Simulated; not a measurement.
**AlN: geometry relaxation (part 1 of 3)**

- system: AlN (slab, 32 atoms in the cell)
- method: DFT PBE, scalar-relativistic, plane waves, PAW, no spin polarisation

The structure derives from an entry of the Crystallography Open Database. The input holds or restrains some coordinates. It belongs to a series of runs on one base structure; here: clean slab, lower half held.

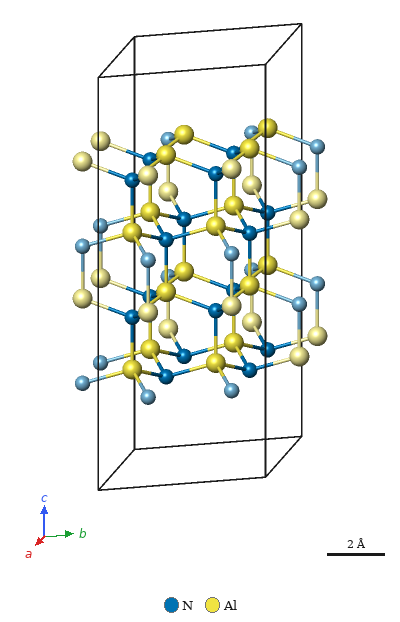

**Figure 1.** The starting structure (ball-and-stick view of the cell of the calculation, with the vacuum cut short, seen slightly off an axis; neighbours outside the cell are drawn fainter). An atom can appear more than once, as a periodic image.

### Key numbers

```json
{"quantity": "outcome", "value": "converged under the restraints of the input"}
{"quantity": "electrons treated", "value": "128"}
{"quantity": "free energy", "value": "−14772.6752 eV"}
{"quantity": "work function, top face", "value": "4.04 eV"}
{"quantity": "work function, bottom face", "value": "7.67 eV"}
{"quantity": "Fermi energy", "value": "0.068 eV"}
{"quantity": "gap on the k-point mesh", "value": "none (metallic)"}
{"quantity": "final volume", "value": "852.69 Å³"}
{"quantity": "work function (upper face)", "value": "4.04 eV"}
{"quantity": "largest force (length of the vector) at the end, held atoms and coordinates included", "value": "2.715 eV/Å"}
{"quantity": "hardware", "value": "4 threads of Arm Neoverse V1, 24 GiB of memory available, shared host"}
{"quantity": "wall time", "value": "88 s (CPU time 5.8 min)"}
{"quantity": "peak memory", "value": "2 GiB"}
```

### Input file
```yaml
crystal:
  lattice:
    - [6.2604791255, 0.0, 0.0]
    - [-3.1302395627, 5.4217339625, 0.0]
    - [0.0, 0.0, 25.1213864809]
  atoms:
    - { symbol: "N", position: [0.1666666667, 0.3333333333, 0.3383571208] }
    - { symbol: "N", position: [0.1666666667, 0.8333333333, 0.3383571208] }
    - { symbol: "N", position: [0.6666666667, 0.3333333333, 0.3383571208] }
    - { symbol: "N", position: [0.6666666667, 0.8333333333, 0.3383571208] }
    - { symbol: Al, position: [0.3333333333, 0.1666666667, 0.3620189119] }
    - { symbol: Al, position: [0.3333333333, 0.6666666667, 0.3620189119] }
    - { symbol: Al, position: [0.8333333333, 0.1666666667, 0.3620189119] }
    - { symbol: Al, position: [0.8333333333, 0.6666666667, 0.3620189119] }
    - { symbol: "N", position: [0.3333333333, 0.1666666667, 0.4382317766] }
    - { symbol: "N", position: [0.3333333333, 0.6666666667, 0.4382317766] }
    - { symbol: "N", position: [0.8333333333, 0.1666666667, 0.4382317766] }
    - { symbol: "N", position: [0.8333333333, 0.6666666667, 0.4382317766] }
    - { symbol: Al, position: [0.1666666667, 0.3333333333, 0.4618935677] }
    - { symbol: Al, position: [0.1666666667, 0.8333333333, 0.4618935677] }
    - { symbol: Al, position: [0.6666666667, 0.3333333333, 0.4618935677] }
    - { symbol: Al, position: [0.6666666667, 0.8333333333, 0.4618935677] }
    - { symbol: "N", position: [0.1666666667, 0.3333333333, 0.5381064323] }
    - { symbol: "N", position: [0.1666666667, 0.8333333333, 0.5381064323] }
    - { symbol: "N", position: [0.6666666667, 0.3333333333, 0.5381064323] }
    - { symbol: "N", position: [0.6666666667, 0.8333333333, 0.5381064323] }
    - { symbol: Al, position: [0.3333333333, 0.1666666667, 0.5617682234] }
    - { symbol: Al, position: [0.3333333333, 0.6666666667, 0.5617682234] }
    - { symbol: Al, position: [0.8333333333, 0.1666666667, 0.5617682234] }
    - { symbol: Al, position: [0.8333333333, 0.6666666667, 0.5617682234] }
    - { symbol: "N", position: [0.3333333333, 0.1666666667, 0.6379810881] }
    - { symbol: "N", position: [0.3333333333, 0.6666666667, 0.6379810881] }
    - { symbol: "N", position: [0.8333333333, 0.1666666667, 0.6379810881] }
    - { symbol: "N", position: [0.8333333333, 0.6666666667, 0.6379810881] }
    - { symbol: Al, position: [0.1666666667, 0.3333333333, 0.6616428792] }
    - { symbol: Al, position: [0.1666666667, 0.8333333333, 0.6616428792] }
    - { symbol: Al, position: [0.6666666667, 0.3333333333, 0.6616428792] }
    - { symbol: Al, position: [0.6666666667, 0.8333333333, 0.6616428792] }
basis:
  ecutwfc: 420
kpoints:
  mp_grid: { grid: [6, 6, 1] }
hamiltonian:
  xc: pbe
scf:
  occupations: { method: gaussian, width: 0.05 }
output:
  forces: true
  eigenvalues: true
relax:
  adjacent_minimum: "off"
  f_tol: 0.03
  max_steps: 70
  constraints: [{ sites: [0, 1, 2, 3, 4, 5, 6, 7, 8, 9, 10, 11, 12, 13, 14, 15] }]
efield:
  axis: 3
  dipole_correction: true
  ramp_width: 0.04
```

Launched with:
```bash
dft run input.yaml --threads 4 --pin off --max-ram 10240MiB --backend cpu --events-out ev --progress --plain --runs-dir out
```

### What the program printed
```
Engine: dft, aarch64-unknown-linux-gnu
Pseudopotentials: kind: paw
Pseudopotential: N, paw, valence charge 5, recommended cutoff 420 eV (normal), N.paw
Pseudopotential: Al, paw, valence charge 3, recommended cutoff 420 eV (normal), Al.paw
Functional definition: PBE
  parameter kappa = 0.804
  parameter beta = 0.06672455060314922
  exchange = pbe_x(kappa = kappa, mu = beta*pi^2/3)
  correlation = pbe_c(beta = beta)
Crystal: 32 atoms, lattice volume = 852.686 Å³
Basis set: ecut = 420 eV, 16751 PW (Γ), exchange–correlation on 90×90×360 points (8 copies of the dense FFT grid, shifted against one another)
Bands: 96, of which v1, the nominal top of the filled ones, is band 64 counted from 1 (63 counted from 0)
Symmetry: 24 space group operations
Space group: P3m1 (ITA 156), of the structure as read, at distance tolerance 9.5e-5 Å
k-points: 7 of 36 (time reversal used)
Non-local potential: N, projectors of the file, l = 0: 2, l = 1: 2, l = 2: 1
Non-local potential: Al, projectors of the file, l = 0: 2, l = 1: 2, l = 2: 1
PAW form: soft (Blöchl's): semilocal exchange-correlation on the pseudo side does not see the compensation charge
PAW one-centre angular grid: N, 110 points (default); XC on 64 Gauss nodes
PAW one-centre angular grid: Al, 110 points (default); XC on 64 Gauss nodes
Initial density: superposition of atomic densities (neutral atoms: chi_scale 0, normalization atom), corrected by the library's trained network
Initial wavefunctions: pseudopotential atomic-orbital guess
Functional: x = pbe(κ = 0.804, μ = 0.2195149727645171), c = pbe(β = 0.06672455060314922)
SCF iter   1: F=—  HF=-14772.609965 eV  |F-HF|=—  |Δ(HF+E_count)|=         —  Δρ=8.39e-3  dr2=1.12e1  ethr=1.77e-3  p=0.559 e·Å  D=1.19e-1 V/Å  ΔV_dip=-2.98 eV  dr2_dipole=7.02e0  V_vac-E_F(+/−)=4.33/7.31 eV  ⟨swp⟩=10.7  Hψ=4338  notcnv=0  defer=101
efield: sawtooth ramp at fractional position 0.9800 (placed from the atoms, in the widest stretch of the axis that holds none; the zero of the levels goes with the place), width 0.0400; the density the first Hamiltonian is built on has a dipole p = 0.559 e·Å; the dipole correction subtracts the counter field D = 1.19e-1 V/Å, which shifts the + side's vacuum level by -2.98 eV against the − side's; the planar-averaged density in the ramp window peaks in size at 2.8e-5 e/Å³
preconditioner: auto → LDOS  [metal: Δε(μ)=0.013 eV  Ē_g=11.513 eV  σ=0.050 eV  W_gap=0.14  n_scr=92 (ndim 8)  ℏωp=14.4 eV  f_vac=0.520  D(μ)=26.57/eV (n_scr^D=216)  β→1.0]
SCF iter   2: F=—  HF=-14772.409067 eV  |F-HF|=—  |Δ(HF+E_count)|=   2.01e-1  Δρ=6.48e-3  dr2=1.41e0  ethr=1.77e-3  p=0.566 e·Å  D=1.20e-1 V/Å  ΔV_dip=-3.02 eV  dr2_dipole=8.91e-1  V_vac-E_F(+/−)=4.35/7.37 eV  ⟨swp⟩=1.7  Hψ=784  notcnv=0  defer=134
SCF iter   3: F=—  HF=-14772.530180 eV  |F-HF|=—  |Δ(HF+E_count)|=   1.21e-1  Δρ=9.67e-3  dr2=1.15e1  ethr=1.10e-3  p=0.689 e·Å  D=1.46e-1 V/Å  ΔV_dip=-3.67 eV  dr2_dipole=7.27e0  V_vac-E_F(+/−)=3.88/7.55 eV  ⟨swp⟩=2.3  Hψ=601  notcnv=0  defer=142  recentre
SCF iter   4: F=—  HF=-14772.373122 eV  |F-HF|=—  |Δ(HF+E_count)|=   1.57e-1  Δρ=2.31e-3  dr2=7.02e-1  ethr=1.10e-3  p=0.603 e·Å  D=1.28e-1 V/Å  ΔV_dip=-3.22 eV  dr2_dipole=4.54e-1  V_vac-E_F(+/−)=4.24/7.45 eV  ⟨swp⟩=1.7  Hψ=788  notcnv=0  defer=136
SCF iter   5: F=—  HF=-14772.368165 eV  |F-HF|=—  |Δ(HF+E_count)|=   4.96e-3  Δρ=1.62e-3  dr2=3.39e-1  ethr=5.48e-4  p=0.624 e·Å  D=1.32e-1 V/Å  ΔV_dip=-3.32 eV  dr2_dipole=2.03e-1  V_vac-E_F(+/−)=4.21/7.53 eV  ⟨swp⟩=1.6  Hψ=525  notcnv=0  defer=148
SCF iter   6: F=—  HF=-14772.365714 eV  |F-HF|=—  |Δ(HF+E_count)|=   2.45e-3  Δρ=4.46e-4  dr2=2.23e-2  ethr=2.65e-4  p=0.620 e·Å  D=1.31e-1 V/Å  ΔV_dip=-3.30 eV  dr2_dipole=1.06e-2  V_vac-E_F(+/−)=4.24/7.54 eV  ⟨swp⟩=1.0  Hψ=515  notcnv=0  defer=157
SCF iter   7: F=—  HF=-14772.364910 eV  |F-HF|=—  |Δ(HF+E_count)|=   8.04e-4  Δρ=2.03e-4  dr2=2.28e-3  ethr=1.74e-5  p=0.619 e·Å  D=1.31e-1 V/Å  ΔV_dip=-3.30 eV  dr2_dipole=4.58e-4  V_vac-E_F(+/−)=4.27/7.57 eV  ⟨swp⟩=1.0  Hψ=627  notcnv=0  defer=157
SCF iter   8: F=—  HF=-14772.364833 eV  |F-HF|=—  |Δ(HF+E_count)|=   7.72e-5  Δρ=4.51e-4  dr2=1.64e-2  ethr=1.78e-6  p=0.617 e·Å  D=1.31e-1 V/Å  ΔV_dip=-3.29 eV  dr2_dipole=9.83e-3  V_vac-E_F(+/−)=4.28/7.58 eV  ⟨swp⟩=2.0  Hψ=774  notcnv=0  defer=157  recentre
SCF iter   9: F=—  HF=-14772.364693 eV  |F-HF|=—  |Δ(HF+E_count)|=   1.40e-4  Δρ=2.50e-4  dr2=4.68e-3  ethr=1.78e-6  p=0.618 e·Å  D=1.31e-1 V/Å  ΔV_dip=-3.29 eV  dr2_dipole=2.84e-3  V_vac-E_F(+/−)=4.28/7.58 eV  ⟨swp⟩=1.1  Hψ=516  notcnv=0  defer=157
SCF iter  10: F=—  HF=-14772.364671 eV  |F-HF|=—  |Δ(HF+E_count)|=   2.21e-5  Δρ=6.75e-5  dr2=7.48e-5  ethr=1.78e-6  p=0.618 e·Å  D=1.31e-1 V/Å  ΔV_dip=-3.30 eV  dr2_dipole=5.48e-7  V_vac-E_F(+/−)=4.28/7.58 eV  ⟨swp⟩=1.1  Hψ=516  notcnv=0  defer=157
SCF iter  11: F=—  HF=-14772.364658 eV  |F-HF|=—  |Δ(HF+E_count)|=   1.30e-5  Δρ=2.98e-5  dr2=8.46e-5  ethr=1.76e-8  p=0.618 e·Å  D=1.31e-1 V/Å  ΔV_dip=-3.30 eV  dr2_dipole=3.91e-5  V_vac-E_F(+/−)=4.28/7.58 eV  ⟨swp⟩=27.7  Hψ=6077  notcnv=0
SCF iter  12: F=-14772.364660 eV  HF=-14772.364663 eV  |F-HF|=3.39e-6  |Δ(HF+E_count)|=   4.95e-6  Δρ=2.47e-5  dr2=8.41e-6  ethr=1.76e-8  p=0.618 e·Å  D=1.31e-1 V/Å  ΔV_dip=-3.30 eV  dr2_dipole=1.08e-7  V_vac-E_F(+/−)=4.28/7.58 eV  ⟨swp⟩=11.6  Hψ=2918  notcnv=0
SCF 1 converged in 12 iterations: F = -14772.364660 eV  dr2 = 8.41e-6
  greatest PAW one-centre occupation: 0.801 electrons in one spin orbital (limit 2), on the N atom at site 3 (counted from 0), in its partial waves of l = 0
relax step   1: F+E_penalty+E_count = -14772.36465986 eV  Δ(F+E_penalty+E_count) = +0.000e0 eV  max|allowed force component| = 1.275e0 eV/Å  Δτ_max = 0.0000 Å  (12 SCF iters, dr2 threshold 2.25e-5 eV, accepted)
Initial density: handed on by an earlier stage of this run
Initial wavefunctions: those handed on with the density
iter 1 solved again at ethr=5.99e-4 eV; its pass at ethr=3.10e-3 eV (dr2=7.67e-1 eV) is discarded
SCF iter   1: F=—  HF=-14772.551685 eV  |F-HF|=—  |Δ(HF+E_count)|=         —  Δρ=2.93e-3  dr2=7.62e-1  ethr=5.99e-4  p=0.618 e·Å  D=1.31e-1 V/Å  ΔV_dip=-3.30 eV  dr2_dipole=4.63e-1  V_vac-E_F(+/−)=4.27/7.57 eV  ⟨swp⟩=1.0  Hψ=1657  notcnv=0  defer=166
efield: sawtooth ramp at fractional position 0.9800 (handed on by an earlier solve), width 0.0400; the density the first Hamiltonian is built on has a dipole p = 0.618 e·Å; the dipole correction subtracts the counter field D = 1.31e-1 V/Å, which shifts the + side's vacuum level by -3.30 eV against the − side's; the planar-averaged density in the ramp window peaks in size at 4.9e-7 e/Å³
preconditioner: auto → LDOS  [metal: Δε(μ)=0.051 eV  Ē_g=11.389 eV  σ=0.050 eV  W_gap=0.43  n_scr=92 (ndim 8)  ℏωp=14.4 eV  f_vac=0.518  D(μ)=20.15/eV (n_scr^D=112)  β→1.0]
SCF iter   2: F=—  HF=-14772.744977 eV  |F-HF|=—  |Δ(HF+E_count)|=   1.93e-1  Δρ=9.65e-3  dr2=1.48e1  ethr=5.95e-4  p=0.701 e·Å  D=1.49e-1 V/Å  ΔV_dip=-3.74 eV  dr2_dipole=9.24e0  V_vac-E_F(+/−)=3.90/7.64 eV  ⟨swp⟩=3.0  Hψ=565  notcnv=0  defer=166  recentre
SCF iter   3: F=—  HF=-14772.543120 eV  |F-HF|=—  |Δ(HF+E_count)|=   2.02e-1  Δρ=2.49e-3  dr2=5.70e-1  ethr=5.95e-4  p=0.623 e·Å  D=1.32e-1 V/Å  ΔV_dip=-3.32 eV  dr2_dipole=3.46e-1  V_vac-E_F(+/−)=4.25/7.57 eV  ⟨swp⟩=2.1  Hψ=811  notcnv=0  defer=163
SCF iter   4: F=—  HF=-14772.534396 eV  |F-HF|=—  |Δ(HF+E_count)|=   8.72e-3  Δρ=6.68e-4  dr2=9.46e-2  ethr=4.45e-4  p=0.639 e·Å  D=1.36e-1 V/Å  ΔV_dip=-3.41 eV  dr2_dipole=4.92e-2  V_vac-E_F(+/−)=4.19/7.59 eV  ⟨swp⟩=1.1  Hψ=510  notcnv=0  defer=163
SCF iter   5: F=—  HF=-14772.530831 eV  |F-HF|=—  |Δ(HF+E_count)|=   3.57e-3  Δρ=8.34e-4  dr2=3.45e-2  ethr=7.39e-5  p=0.633 e·Å  D=1.34e-1 V/Å  ΔV_dip=-3.37 eV  dr2_dipole=1.85e-2  V_vac-E_F(+/−)=4.22/7.59 eV  ⟨swp⟩=2.0  Hψ=785  notcnv=0  defer=163
SCF iter   6: F=—  HF=-14772.530490 eV  |F-HF|=—  |Δ(HF+E_count)|=   3.41e-4  Δρ=8.14e-4  dr2=5.98e-2  ethr=2.69e-5  p=0.634 e·Å  D=1.34e-1 V/Å  ΔV_dip=-3.38 eV  dr2_dipole=3.53e-2  V_vac-E_F(+/−)=4.22/7.60 eV  ⟨swp⟩=1.4  Hψ=686  notcnv=0  defer=163
SCF iter   7: F=—  HF=-14772.529525 eV  |F-HF|=—  |Δ(HF+E_count)|=   9.64e-4  Δρ=3.75e-4  dr2=9.55e-3  ethr=2.69e-5  p=0.635 e·Å  D=1.35e-1 V/Å  ΔV_dip=-3.38 eV  dr2_dipole=5.60e-3  V_vac-E_F(+/−)=4.22/7.60 eV  ⟨swp⟩=1.1  Hψ=534  notcnv=0  defer=163
SCF iter   8: F=—  HF=-14772.529431 eV  |F-HF|=—  |Δ(HF+E_count)|=   9.42e-5  Δρ=2.09e-4  dr2=3.60e-3  ethr=7.46e-6  p=0.635 e·Å  D=1.35e-1 V/Å  ΔV_dip=-3.39 eV  dr2_dipole=2.23e-3  V_vac-E_F(+/−)=4.22/7.61 eV  ⟨swp⟩=1.9  Hψ=594  notcnv=0  defer=163
SCF iter   9: F=-14772.529430 eV  HF=-14772.529469 eV  |F-HF|=3.87e-5  |Δ(HF+E_count)|=   3.81e-5  Δρ=5.40e-5  dr2=4.50e-5  ethr=7.81e-8  p=0.636 e·Å  D=1.35e-1 V/Å  ΔV_dip=-3.39 eV  dr2_dipole=1.21e-5  V_vac-E_F(+/−)=4.21/7.61 eV  ⟨swp⟩=18.4  Hψ=4777  notcnv=0
SCF 2 converged in 9 iterations: F = -14772.529430 eV  dr2 = 4.50e-5
relax step   2: F+E_penalty+E_count = -14772.52943047 eV  Δ(F+E_penalty+E_count) = -1.648e-1 eV  max|allowed force component| = 7.649e-1 eV/Å  Δτ_max = 0.0289 Å  (9 SCF iters, dr2 threshold 1.00e-4 eV, accepted)
iter 1 solved again at ethr=5.35e-4 eV; its pass at ethr=3.10e-3 eV (dr2=6.85e-1 eV) is discarded
```
